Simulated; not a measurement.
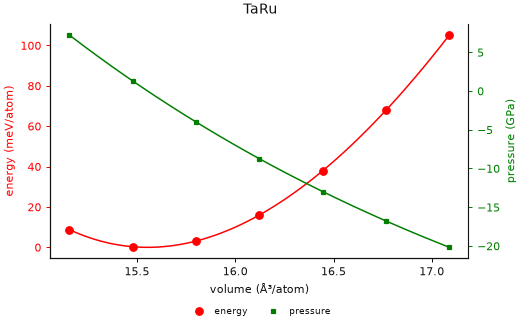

The plot gives the computed energy and pressure against volume for TaRu, space group Cmmm (No. 65).

The given structure:
```xyz
2
Lattice="1.6541 -2.3416 0.0000 1.6541 2.3416 0.0000 0.0000 0.0000 4.1624" Properties=species:S:1:pos:R:3 pbc="T T T"
Ta    1.6541    0.0000    2.0812
Ru    0.0000    0.0000    0.0000
```

Computed with an electronic-structure code: plane-wave DFT, no spin polarisation; energies at scaled volumes of the given cell, shape and fractions fixed, counted from the fit's minimum, third-order Birch-Murnaghan fit. Level: PBEsol.

```
       setting        value
        k mesh      10×10×7
   occupations  Fermi–Dirac
smearing width      0.05 eV
    potentials   built-in PAW
   wave cutoff       420 eV
density cutoff      1680 eV
```

> Give the fitted equation-of-state parameters.

A third-order Birch–Murnaghan fit gives V0 = 15.55 Å³/atom, B0 = 263 GPa and B′ = 4.4.

> How does the pressure vary with volume?

It falls from 7.24 GPa at volume 15.15 Å³/atom to −20.18 GPa at 17.09 Å³/atom, and changes sign near 15.56 Å³/atom.

Caveats: the atomic fractions, and in a volume scan the shape, are frozen while scaling, which makes layered, chain and framework solids too stiff.

Run time: the PBEsol equation of state behind this (2 atoms in its input) took 87 s of wall time on 2 threads of Intel Xeon at 2.5 GHz (Skylake/Cascade Lake). The host was shared with other jobs. The program was a development build.
